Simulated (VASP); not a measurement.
The compound is Zr2CN (space group R-3m, No. 166), taken as a cell listed in the Materials Project, as set up for an electronic-structure calculation.

```cif
data_structure
_symmetry_space_group_name_H-M 'R-3m:H'
_symmetry_Int_Tables_number 166
_cell_length_a 3.2900
_cell_length_b 3.2900
_cell_length_c 16.1179
_cell_angle_alpha 90.000
_cell_angle_beta 90.000
_cell_angle_gamma 120.000
_cell_volume 151.08
loop_
_atom_site_label
_atom_site_type_symbol
_atom_site_symmetry_multiplicity
_atom_site_Wyckoff_symbol
_atom_site_fract_x
_atom_site_fract_y
_atom_site_fract_z
_atom_site_occupancy
Zr1 Zr 6 c 0.00000 0.00000 0.25093 1
N1 N 3 b 0.33333 0.66667 0.16667 1
C1 C 3 a 0.00000 0.00000 0.00000 1
```

Describe the stacking along c, with columns A (0, 0), B (1/3, 2/3), C (2/3, 1/3) of the hexagonal mesh.

C(A) – Zr(C) – N(B) – Zr(A) – C(C) – Zr(B) – N(A) – Zr(C) – C(B) – Zr(A) – N(C) – Zr(B) (twelve layers in 16.12 Å).

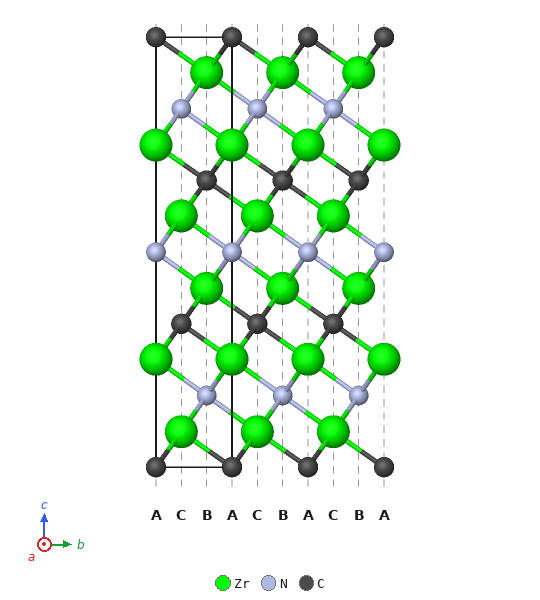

The picture looks along a close-packed row of the hexagonal mesh; c points upwards. The dashed lines mark the three columns A (0, 0), B (1/3, 2/3) and C (2/3, 1/3). The sequence starts with the first layer at or above the cell's origin.

Timing: the PBE single point behind this (4 atoms in its input) took 2.2 min of wall time on one MPI rank of AMD EPYC 9R45 (Zen 5). The command was `mpirun -np 1 vasp_std > vasp.out`. The host was shared with other jobs, which can slow a run.
